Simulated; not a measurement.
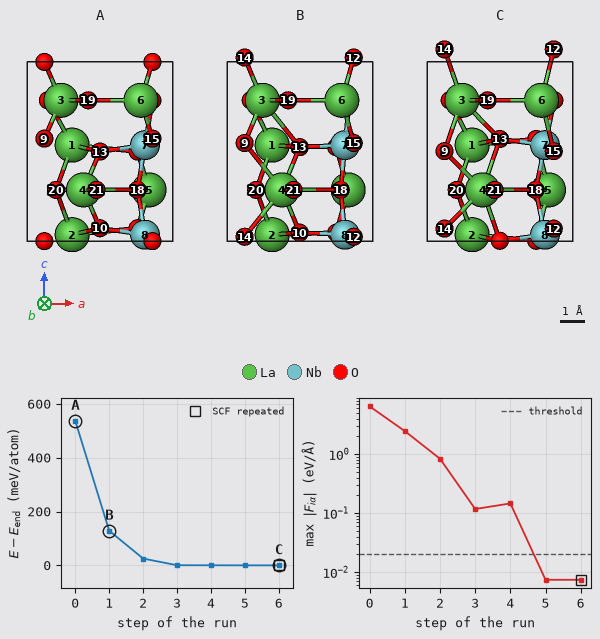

Frames of a relaxation of crystalline La3NbO7 (set up in Cmcm), marked on the history of the run. A ball-and-stick model of the cell of the calculation (origin shifted), seen along the b axis.

All numbers below come from DFT, PBE, plane-wave PAW, default files, scalar-relativistic. (plane-wave cutoff 420 eV; k-point mesh 4 × 4 × 3; occupations fermi dirac; smearing width 0.01 eV; no spin polarisation; atoms relaxed in a fixed cell; force threshold 0.02 eV/Å; at most 60 steps)

### Describe the path.

The largest moves, 0.55 Å, are those of O atoms. By element the largest moves are O 0.55 Å, La 0.04 Å. Nb stays in place. The lattice vectors keep their values. Near-neighbour distances that change, for instance: La–O 1.982 → 2.481 Å, La–O 2.905 → 2.508 Å, La–O 2.293 → 2.354 Å, La–O 2.492 → 2.431 Å. Among the angles between lasting bonds that change: La–O–Nb 123.5° → 103.9°, O–Nb–O 105.7° → 92.7°, O–Nb–O 74.3° → 87.3°. The space group stays Cmcm (No. 63). Over 5 accepted moves (6 points after the start) the energy falls by 537 meV per atom. Largest force component: 6.4 eV/Å at the start, 0.0074 eV/Å at the end. 1 step only repeated the SCF at the same geometry. From step 0 to 1: O atoms move most (0.20 Å), energy −408 meV per atom. From step 1 to 6: O atoms move most (0.35 Å), energy −129 meV per atom.

```json
{"step": "0", "E − E(0), meV/atom": "0.00", "largest force component, eV/Å": "6.4427", "note": ""}
{"step": "1", "E − E(0), meV/atom": "-408.44", "largest force component, eV/Å": "2.4564", "note": ""}
{"step": "2", "E − E(0), meV/atom": "-511.82", "largest force component, eV/Å": "0.8349", "note": ""}
{"step": "3", "E − E(0), meV/atom": "-536.53", "largest force component, eV/Å": "0.1176", "note": ""}
{"step": "4", "E − E(0), meV/atom": "-536.77", "largest force component, eV/Å": "0.1463", "note": ""}
{"step": "5", "E − E(0), meV/atom": "-537.01", "largest force component, eV/Å": "0.0074", "note": ""}
{"step": "6", "E − E(0), meV/atom": "-537.01", "largest force component, eV/Å": "0.0074", "note": "same geometry, SCF repeated"}
```

The run behind this (22 atoms in its input) took 69 s (wall time) on 4 threads of Arm Neoverse V2, with a peak memory of 1.4 GiB. Launch command: `dft run input.yaml --threads 4 --pin off --max-ram 8192MiB --backend cpu --events-out ev --progress --plain --runs-dir out`. The host was shared, and the program was a development build.
